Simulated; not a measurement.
**From Au to Ag**

System: Au (P6₃/mmc, 2 atoms in the cell).
Method of the first run: DFT PBE, scalar-relativistic, plane waves, PAW, no spin polarisation.
System of the second run: Ag (P6₃/mmc, 2 atoms in the cell).

On the first run: The structure was made by swapping elements on the sites of another compound; it need not be a known phase. On the second run: The structure was made by swapping elements on the sites of another compound; it need not be a known phase. It belongs to a series of runs on one base structure; here: Cu -> Ag on all its sites. Text and figures count atoms from 1; the logs count them from 0 in places.

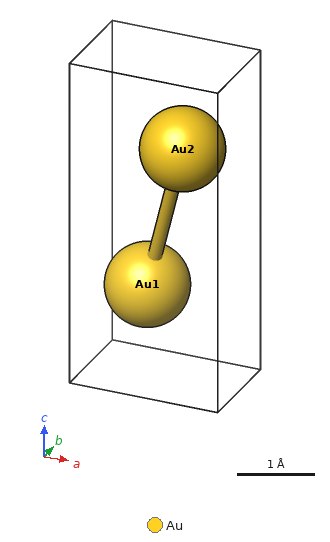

**Figure 1.** The structure (ball-and-stick view of the cell of the calculation, seen slightly off an axis; atoms are numbered from 1 in the order of the input). Near neighbours in the crystal (not all of them lie inside the picture): Au has 12 Au at 2.62 Å.

### Input file, the first run
```yaml
crystal:
  lattice:
    - [2.6202199713, 0.0, 0.0]
    - [-1.3101099857, 2.2691770587, 0.0]
    - [0.0, 0.0, 4.2787857656]
  atoms:
    - { symbol: Au, position: [0.3333333333, 0.6666666667, 0.25] }
    - { symbol: Au, position: [0.6666666667, 0.3333333333, 0.75] }
basis:
  ecutwfc: 420
kpoints:
  mp_grid: { grid: [6, 6, 4] }
hamiltonian:
  xc: pbe
scf:
  occupations: { method: gaussian, width: 0.1 }
output:
  forces: true
  stress: true
  eigenvalues: true
```

Command:
```bash
dft run input.yaml --threads 1 --pin off --max-ram 2560MiB --backend cpu --events-out ev --progress --plain --runs-dir out
```

Hardware: 1 thread of Intel Xeon (Sapphire Rapids), 192 GiB of memory available, shared host.

### Output, shortened to warnings, some set-up lines, iterations and results (the first run)
```
Basis set: ecut = 420 eV, 525 PW (Γ), exchange–correlation on 36×36×60 points (8 copies of the dense FFT grid, shifted against one another)
Symmetry: 24 space group operations
k-points: 21 of 144
Initial density: superposition of atomic densities (neutral atoms: chi_scale 0, normalization atom), corrected by the library's trained network
[...]
SCF iter   1: F=—  HF=-26295.606824 eV  |F-HF|=—  |Δ(HF+E_count)|=         —  Δρ=6.19e-3  dr2=7.80e-3  ethr=1.77e-3  ⟨swp⟩=4.3  Hψ=1819  notcnv=0
SCF iter   2: F=—  HF=-26295.605042 eV  |F-HF|=—  |Δ(HF+E_count)|=   1.78e-3  Δρ=1.94e-3  dr2=3.55e-4  ethr=2.05e-5  ⟨swp⟩=2.1  Hψ=858  notcnv=0
SCF iter   3: F=—  HF=-26295.605144 eV  |F-HF|=—  |Δ(HF+E_count)|=   1.02e-4  Δρ=7.13e-4  dr2=3.86e-5  ethr=9.33e-7  ⟨swp⟩=2.4  Hψ=677  notcnv=0
SCF iter   4: F=—  HF=-26295.605188 eV  |F-HF|=—  |Δ(HF+E_count)|=   4.32e-5  Δρ=5.34e-5  dr2=1.68e-7  ethr=1.02e-7  ⟨swp⟩=2.3  Hψ=784  notcnv=0
SCF iter   5: F=-26295.605188 eV  HF=-26295.605188 eV  |F-HF|=7.17e-10  |Δ(HF+E_count)|=   2.42e-7  Δρ=5.69e-6  dr2=2.75e-9  ethr=4.42e-10  ⟨swp⟩=2.1  Hψ=799  notcnv=0
SCF iter   6: F=-26295.605188 eV  HF=-26295.605188 eV  |F-HF|=3.64e-12  |Δ(HF+E_count)|=   1.27e-9  Δρ=3.39e-7  dr2=7.85e-12  ethr=7.23e-12  ⟨swp⟩=2.6  Hψ=1494  notcnv=0
SCF 1 converged in 6 iterations: F = -26295.605188 eV  dr2 = 7.85e-12
SCF converged after 6 iterations
Free energy (F): -26295.605188 eV
Harris-Foulkes:  -26295.605188 eV  (|F-HF|=3.64e-12)
Internal energy: -26295.595802 eV  (E = F + TS)
E sigma→0 (E₀):  -26295.600495 eV
Entropy (-TS):   -0.009386 eV (-4.693 meV/atom)
Fermi energy:    30.349334 eV
--- Per-component energies (eV) ---
  E_band       = -111.266500
  E_kinetic    = 1232.108574
  E_local      = -2525.296894  (includes V_loc(G=0)·N_el)
  E_nonlocal   = 148.872717
  E_hartree    = 1159.866458
  E_xc         = -464.667579
  E_vxc        = -562.381023  (∫ρ·V_xc dr)
  E_paw        = -19414.929140  (= ΣΔE_a)
  E_vpaw       = -724.305685  (= ΣTr[D̂ρ^β])
  E_aug_tail   = 0.002937  (compensation charges beyond the density's cutoff)
  E_ewald      = -6431.552873
  E_smearing   = -0.009386  (= −TS)
  E_closure    = 0.000000  (closes the sum)
  Σ components = -26295.605188   (vs F -26295.605188, Δ=0.00e0)
--- Forces (eV/Å), atoms counted from 1 ---
  atom   1  Au     0.00000000     0.00000000     0.00000000
  atom   2  Au    -0.00000000    -0.00000000     0.00000000
  max |Σ_I F_I| component: 1.85e-17 eV/Å
--- Stress (GPa, compression-positive) ---
      129.599797      -0.000000       0.000000
       -0.000000     129.599797       0.000000
        0.000000       0.000000     131.578373
  P = ⅓ Tr σ = 130.2593 GPa (1302.593 kbar)
```

For the second run the input was changed thus:
```diff
-    - [2.6202199713, 0.0, 0.0]
-    - [-1.3101099857, 2.2691770587, 0.0]
-    - [0.0, 0.0, 4.2787857656]
+    - [2.7367566925, 0.0, 0.0]
+    - [-1.3683783463, 2.3701008197, 0.0]
+    - [0.0, 0.0, 4.4690887437]
-    - { symbol: Au, position: [0.3333333333, 0.6666666667, 0.25] }
-    - { symbol: Au, position: [0.6666666667, 0.3333333333, 0.75] }
+    - { symbol: Ag, position: [0.3333333333, 0.6666666667, 0.25] }
+    - { symbol: Ag, position: [0.6666666667, 0.3333333333, 0.75] }
```

What does this change do to the results?

The total energies belong to different systems, so their difference says nothing on which is more stable or more accurate. The pressure goes from 130.26 to 35.32 GPa. The volume per atom goes from 12.72 to 14.49 Å³. The number of SCF iterations is the same. The plane waves at Γ go from 525 to 573.

### Output, shortened to warnings, some set-up lines, iterations and results (the second run)
```
Basis set: ecut = 420 eV, 573 PW (Γ), exchange–correlation on 40×40×60 points (8 copies of the dense FFT grid, shifted against one another)
Symmetry: 24 space group operations
k-points: 21 of 144
Initial density: superposition of atomic densities (neutral atoms: chi_scale 0, normalization atom), corrected by the library's trained network
[...]
SCF iter   1: F=—  HF=-15180.444583 eV  |F-HF|=—  |Δ(HF+E_count)|=         —  Δρ=2.07e-3  dr2=4.07e-4  ethr=1.77e-3  ⟨swp⟩=4.5  Hψ=1779  notcnv=0
SCF iter   2: F=—  HF=-15180.445270 eV  |F-HF|=—  |Δ(HF+E_count)|=   6.87e-4  Δρ=9.63e-4  dr2=6.47e-5  ethr=1.07e-6  ⟨swp⟩=2.2  Hψ=927  notcnv=0
SCF iter   3: F=—  HF=-15180.445428 eV  |F-HF|=—  |Δ(HF+E_count)|=   1.58e-4  Δρ=2.36e-4  dr2=8.68e-6  ethr=1.70e-7  ⟨swp⟩=2.0  Hψ=715  notcnv=0
SCF iter   4: F=—  HF=-15180.445431 eV  |F-HF|=—  |Δ(HF+E_count)|=   2.47e-6  Δρ=3.34e-5  dr2=1.05e-7  ethr=2.29e-8  ⟨swp⟩=2.0  Hψ=710  notcnv=0
SCF iter   5: F=-15180.445431 eV  HF=-15180.445431 eV  |F-HF|=6.84e-10  |Δ(HF+E_count)|=   1.34e-7  Δρ=3.24e-6  dr2=1.50e-9  ethr=2.75e-10  ⟨swp⟩=2.1  Hψ=732  notcnv=0
SCF iter   6: F=-15180.445431 eV  HF=-15180.445431 eV  |F-HF|=5.46e-12  |Δ(HF+E_count)|=  2.55e-11  Δρ=3.07e-7  dr2=7.02e-12  ethr=3.94e-12  ⟨swp⟩=1.8  Hψ=1379  notcnv=0
SCF 1 converged in 6 iterations: F = -15180.445431 eV  dr2 = 7.02e-12
SCF converged after 6 iterations
Free energy (F): -15180.445431 eV
Harris-Foulkes:  -15180.445431 eV  (|F-HF|=5.46e-12)
Internal energy: -15180.435634 eV  (E = F + TS)
E sigma→0 (E₀):  -15180.440532 eV
Entropy (-TS):   -0.009797 eV (-4.898 meV/atom)
Fermi energy:    21.352026 eV
--- Per-component energies (eV) ---
  E_band       = -334.377015
  E_kinetic    = 1061.486199
  E_local      = -3874.694812  (includes V_loc(G=0)·N_el)
  E_nonlocal   = 158.869384
  E_hartree    = 1808.162924
  E_xc         = -373.256669
  E_vxc        = -474.695033  (∫ρ·V_xc dr)
  E_paw        = -7803.319119  (= ΣΔE_a)
  E_vpaw       = -821.669085  (= ΣTr[D̂ρ^β])
  E_aug_tail   = 0.000601  (compensation charges beyond the density's cutoff)
  E_ewald      = -6157.684142
  E_smearing   = -0.009797  (= −TS)
  E_closure    = 0.000000  (closes the sum)
  Σ components = -15180.445431   (vs F -15180.445431, Δ=0.00e0)
--- Forces (eV/Å), atoms counted from 1 ---
  atom   1  Ag     0.00000000    -0.00000000     0.00000000
  atom   2  Ag    -0.00000000     0.00000000     0.00000000
  max |Σ_I F_I| component: 0.00e0 eV/Å
--- Stress (GPa, compression-positive) ---
       36.330167      -0.000000      -0.000000
       -0.000000      36.330167      -0.000000
       -0.000000      -0.000000      33.304660
  P = ⅓ Tr σ = 35.3217 GPa (353.217 kbar)
```

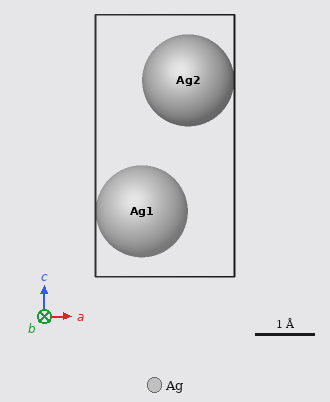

**Figure 2.** The input structure of the second run (spheres-only view of the cell of the calculation, along the b axis; atoms are numbered from 1 in the order of the input).

### The two runs side by side

| quantity | the first run | the second run |
| --- | --- | --- |
| outcome | converged | converged |
| free energy per atom (eV) | −13147.8026 | −7590.2227 |
| energy per atom, smearing taken to zero (eV) | −13147.8002 | −7590.2203 |
| gap on the mesh (eV) | 0.00 | 0.00 |
| pressure (GPa) | 130.26 | 35.32 |
| volume per atom (Å³) | 12.72 | 14.49 |
| largest force (eV/Å) | 0.000 | 0.000 |
| SCF iterations | 6 | 6 |
| irreducible k-points | 21 | 21 |
| plane waves at Γ | 525 | 573 |
| wall time (shared host) | 0.89 s | 1.5 s |

For the first run: Spin–orbit coupling is left out, which matters for Au. The cell is under a pressure of 130 GPa at this level, so it is not at its volume of zero pressure. For the second run: The cell is under a pressure of 35 GPa at this level, so it is not at its volume of zero pressure.
